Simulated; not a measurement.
BeB₁₅N₁₆ (cell with a defect)

The calculation's input:

```
crystal:
  lattice:
    - [-5.0122276282, 2.8938109704, 3.2948837601]
    - [0.0, -5.7876219408, 3.29488376]
    - [5.0122276282, 2.8938109704, 3.2948837601]
  atoms:
    - { symbol: Be, position: [0.239467142, 0.7589390949, 0.9925484839], spin: 0.25 }
    - { symbol: B, position: [0.4996975441, 0.4996975441, 0.9996975441] }
    - { symbol: B, position: [0.7496975441, 0.2496975441, 0.9996975441] }
    - { symbol: B, position: [0.9996975441, 0.7496975441, 0.2496975441] }
    - { symbol: B, position: [0.9996975441, 0.9996975441, 0.9996975441] }
    - { symbol: B, position: [0.2496975441, 0.4996975441, 0.2496975441] }
    - { symbol: B, position: [0.4996975441, 0.2496975441, 0.2496975441] }
    - { symbol: B, position: [0.7496975441, 0.7496975441, 0.4996975441] }
    - { symbol: B, position: [0.7496975441, 0.9996975441, 0.2496975441] }
    - { symbol: B, position: [0.9996975441, 0.4996975441, 0.4996975441] }
    - { symbol: B, position: [0.2496975441, 0.2496975441, 0.4996975441] }
    - { symbol: B, position: [0.4996975441, 0.7496975441, 0.7496975441] }
    - { symbol: B, position: [0.4996975441, 0.9996975441, 0.4996975441] }
    - { symbol: B, position: [0.7496975441, 0.4996975441, 0.7496975441] }
    - { symbol: B, position: [0.9996975441, 0.2496975441, 0.7496975441] }
    - { symbol: B, position: [0.2496975441, 0.9996975441, 0.7496975441] }
    - { symbol: "N", position: [0.5827354559, 0.0827354559, 0.3327354559] }
    - { symbol: "N", position: [0.8327354559, 0.8327354559, 0.3327354559] }
    - { symbol: "N", position: [0.0827354559, 0.5827354559, 0.3327354559] }
    - { symbol: "N", position: [0.3327354559, 0.0827354559, 0.5827354559] }
    - { symbol: "N", position: [0.3327354559, 0.3327354559, 0.3327354559] }
    - { symbol: "N", position: [0.5827354559, 0.8327354559, 0.5827354559] }
    - { symbol: "N", position: [0.8327354559, 0.5827354559, 0.5827354559] }
    - { symbol: "N", position: [0.0827354559, 0.0827354559, 0.8327354559] }
    - { symbol: "N", position: [0.0827354559, 0.3327354559, 0.5827354559] }
    - { symbol: "N", position: [0.3306461133, 0.8415340661, 0.8284033942], spin: 0.25 }
    - { symbol: "N", position: [0.5827354559, 0.5827354559, 0.8327354559] }
    - { symbol: "N", position: [0.8327354559, 0.0827354559, 0.0827354559] }
    - { symbol: "N", position: [0.8327354559, 0.3327354559, 0.8327354559] }
    - { symbol: "N", position: [0.0770339639, 0.8381979501, 0.0785394973], spin: 0.25 }
    - { symbol: "N", position: [0.3365144731, 0.5883603222, 0.0841755798], spin: 0.25 }
    - { symbol: "N", position: [0.5827354559, 0.3327354559, 0.0827354559] }
  host:
    lattice:
      - [1.253056907, 0.7234527426, 3.2948837601]
      - [-1.253056907, 0.7234527426, 3.2948837601]
      - [0.0, -1.4469054852, 3.29488376]
    atoms:
      - { symbol: B, position: [0.9996975441, 0.9996975441, 0.9996975441] }
      - { symbol: "N", position: [0.3327354559, 0.3327354559, 0.3327354559] }
basis:
  ecutwfc: 420
  xc_grid: 2
kpoints:
  mp_grid: { grid: [2, 2, 2], shift: [0.5, 0.5, 0.5] }
hamiltonian:
  xc: pbe
  dispersion: d3bj
scf:
  occupations: { method: gaussian, width: 0.01 }
output:
  forces: true
  stress: false
  eigenvalues: true
  populations: true
  charged_corrections:
    defect_position: [0.24969754, 0.74969754, 0.99969754]
    epsilon: [[6.5997, 0.0, 0.0], [0.0, 6.5997, 0.0], [0.0, 0.0, 3.0904]]
  write_density: true
  write_potential: true
  elf: true
  volumetric_format: npy
magnetization:
  spin_polarized: true
relax:
  adjacent_minimum: "off"
  f_tol: 0.025
  max_steps: 45
```

Run with:

```sh
dft run input.yaml --threads 4 --pin off --max-ram 10240MiB --backend cpu --events-out ev --progress --plain --runs-dir out
```

The fields are those of the run's last geometry, not of the input's.

Spin-polarised.

Theory: DFT PBE+D3(BJ), scalar-relativistic, plane waves, PAW.

Core electrons are frozen (PAW), and the valence fields are smoothed inside the atomic spheres.

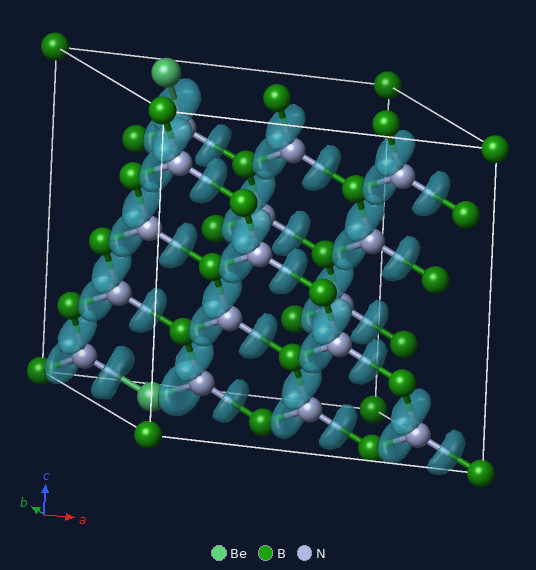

Figure 1. Isosurface of the electron localisation function at 0.85 (cyan), seen slightly off an axis. Core shells and regions of very low density are left out. Sticks mark near contacts.

### Where are the electrons localised?

At this value the surface marks out three regions between bonded Be–N atoms and 45 regions between bonded B–N atoms, counted in one cell of 32 atoms. Regions shared between cells count once. Profiles from the grid: B–N (1.41 Å): the ELF peaks at about 0.90 between the atoms. Be–N (1.54 Å): the ELF peaks at about 0.95 between the atoms.

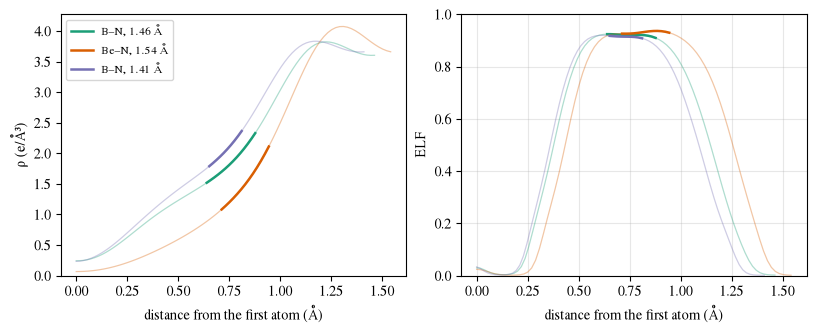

Figure 2. Valence charge density (pseudo) and ELF along straight lines between neighbouring atoms. Thin, pale parts lie inside the atomic spheres.

### Compare the contacts.

B–N (1.46 Å): ρ at the midpoint is about 1.8 e/Å³; the ELF peaks at about 0.90 between the atoms.
Be–N (1.54 Å): ρ at the midpoint is about 1.3 e/Å³; the ELF peaks at about 0.95 between the atoms.
B–N (1.41 Å): the density is about 1.9 e/Å³ at the midpoint; the ELF peaks at about 0.90 between the atoms.

### Does the calculation make it a metal, or give it a gap?

It has no gap at the Fermi level in this calculation.

The PBE+D3(BJ) relaxation behind this (32 atoms in its input) needed 16 s (wall time) on 4 threads of AMD EPYC 9R45 (Zen 5), with a peak memory of 0.94 GiB. The machine was shared, so the time is rough. The program was a development build.
